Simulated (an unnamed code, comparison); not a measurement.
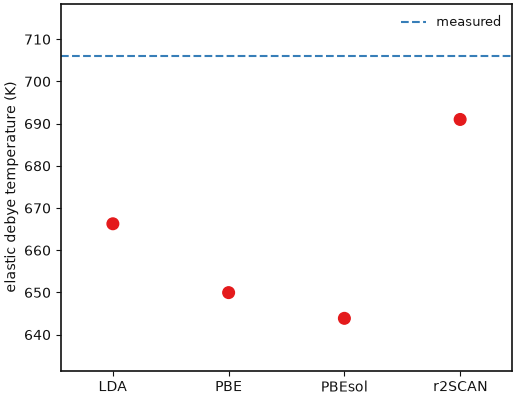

The picture above shows the elastic Debye temperature by several levels of theory beside the measured value for YB₆ (CaB6-type cubic), space group Pm-3m (No. 221).

Cell as given: a = 4.113 Å, b = 4.113 Å, c = 4.113 Å, α = 90.00°, β = 90.00°, γ = 90.00°; 7 atoms.

Computed with the unnamed code: density functional and related methods for the ideal system with static nuclei, beside a published experiment.

The measurement: low-temperature specific heat; zone-melted single crystal, Tc 7.2 K.

Settings: LDA: 420 eV, k mesh 10×10×10, own relaxed cell; PBE: 420 eV, k mesh 10×10×10, own relaxed cell; PBEsol: 420 eV, k mesh 10×10×10, own relaxed cell; r2SCAN: 500 eV, k mesh 10×10×10, own relaxed cell.

Where a cell is printed it is the start; the values come from the cell relaxed at the level named.

> What is the measured value?

The measured value is 706 K.

> Which level comes nearest, and how far is each from the measurement?

Nearest: r2SCAN. From nearest to farthest: r2SCAN 691.0 (−2.1 %); LDA 666.3 (−5.6 %); PBE 650.0 (−7.9 %); PBEsol 643.9 (−8.8 %) (values in K).

> Do the levels err to one side?

All levels lie below the measurement.

Keep in mind: about the measurement: all-atom convention; 369 K if only acoustic modes are counted; about the measurement and the calculation: the low-temperature calorimetric Debye temperature is set beside the elastic one, both counting all seven atoms; runs made as convergence tests (coarser mesh, lower cutoff, thinner slab) are left out here.

Notes kept with the whole set of runs made for this paper; some concern runs or levels that aren't shown here:
- Warning in the output of PBE, cutoff lowered to 240 eV gamma on 10×10×10, PBE, cutoff lowered to 240 eV elastic on 10×10×10: Warning: basis.ecutwfc = 240 eV is below the records' recommended 420 eV, and the density's cutoff is lower with it unless basis.ecutrho_ratio is high enough to keep the records' density cutoff: compare with a run at a higher cutoff
- The crystal is metallic or has a gap under 0.25 eV in these runs, so it is treated with smearing and without the long-range dipole term; phonons and elastic constants depend on mesh and smearing, which were not converged separately.
- The levels marked 'coarse k mesh' or 'cutoff lowered' are unconverged on purpose, to show what the saving costs.
- The runs used are flagged as follows: the cutoff lies below the one recommended for the datasets (PBE, cutoff lowered to 240 eV gamma on 10×10×10, PBE, cutoff lowered to 240 eV elastic on 10×10×10).
- A check of the database entry that serves as start cell says: about 0.3 % long, ideal inner coordinate. It is no reference to that extent; relaxed levels don't depend on it.

Time and hardware: 14 of the runs behind this (unnamed code) took 3.8 s to 17 min of wall time each (median 25 s), on 1 to 4 threads of various AMD EPYC and Arm Neoverse processors. Among them: LDA cell relaxation (7 atoms), 3.8 s on 4 threads; PBE cell relaxation (3 runs, 7 atoms), 5.2 to 9.6 s each on 1 to 2 threads; PBE+D3(BJ) cell relaxation (7 atoms), 16 s on 2 threads; LDA elastic-constant run (7 atoms), 41 s on 4 threads; r2SCAN elastic-constant run (7 atoms), 2.1 min on 4 threads; PBEsol phonon run, 17 min on 4 threads. Launch command of the longest: `dft run input.yaml --threads 4 --pin off --max-ram 10240MiB --backend cpu --events-out ev --progress --plain --runs-dir out`. This isn't a like-for-like benchmark. The hosts were shared, and the unnamed code was a development build.
